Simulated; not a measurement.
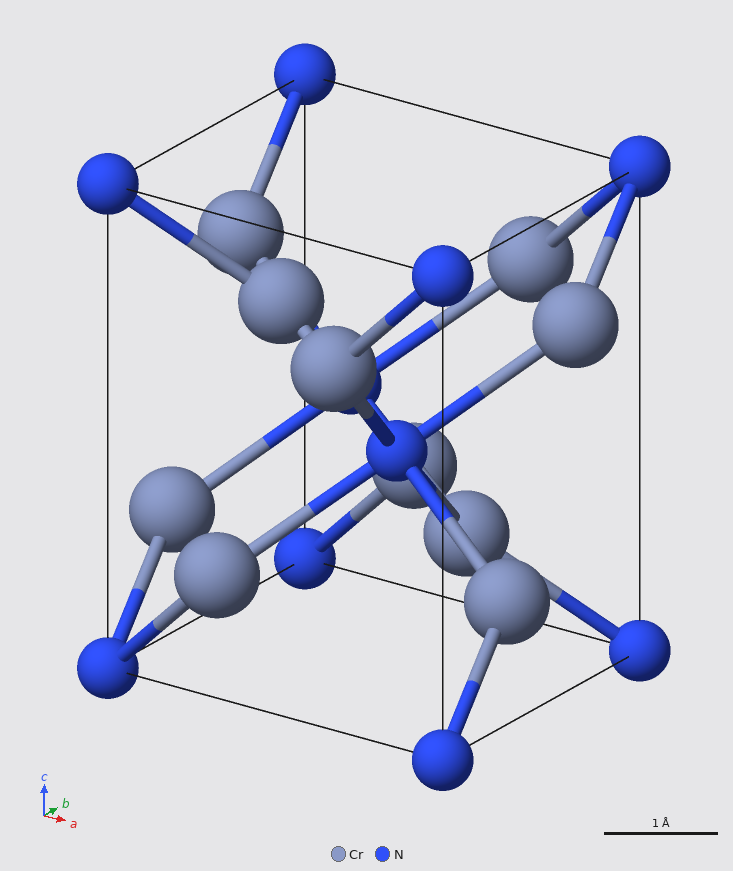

This ball-and-stick model is shown slightly off an axis. The parallelepiped is the conventional unit cell. Cell: a = 4.77 Å, b = 4.77 Å, c = 4.40 Å, α = 90.00°, β = 90.00°, γ = 120.00°.

It goes back to a measured structure from the Crystallography Open Database. Earlier steps of the study may have refined or changed the cell and positions. It went into a calculation with the program.

Q: What is this?

A: It has the composition Cr2N. Space group P-31m (No. 162), lattice primitive hexagonal. Cell content 6 Cr, 3 N; Z = 3. The coordination shell of Cr holds three N at about 1.9 Å. Around each N lie six Cr in an octahedral arrangement at about 1.9 Å. Some metal-metal contacts may not be counted. The bonds build a three-dimensional framework.

All computed values are from DFT PBE, scalar-relativistic, plane waves, PAW. Settings: plane-wave cutoff 420 eV, k-point mesh 12×12×8, Gaussian smearing of 0.1 eV, no spin polarisation (a spin-restricted run, not always the ground state).

Q: What is the electronic character?

A: No gap: in this calculation bands cross the Fermi level.

Q: How are the electrons shared out in a Bader analysis?

A: Cr +0.78 e; N -1.62 to -1.52 e.

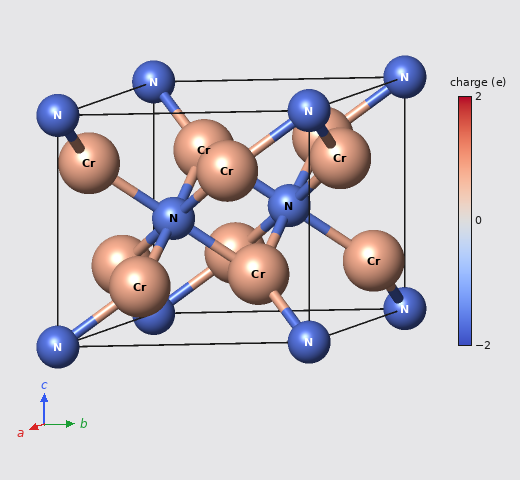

The atoms coloured by those charges. The run's cell of 9 atoms is drawn.

Q: Has the structure come to rest?

A: Yes. The largest force is 0.01 eV/Å. The pressure is 0.0 GPa, close to zero.

Cost: the PBE single point behind this (9 atoms in its input) took 2.5 min of wall time on 2 threads of Arm Neoverse V1, with a peak memory of 1.5 GiB. Launch command: `dft run input.yaml --threads 2 --pin off --max-ram 5120MiB --backend cpu --events-out ev --progress --plain --runs-dir out`. The host was shared with other jobs. The program was a development build.
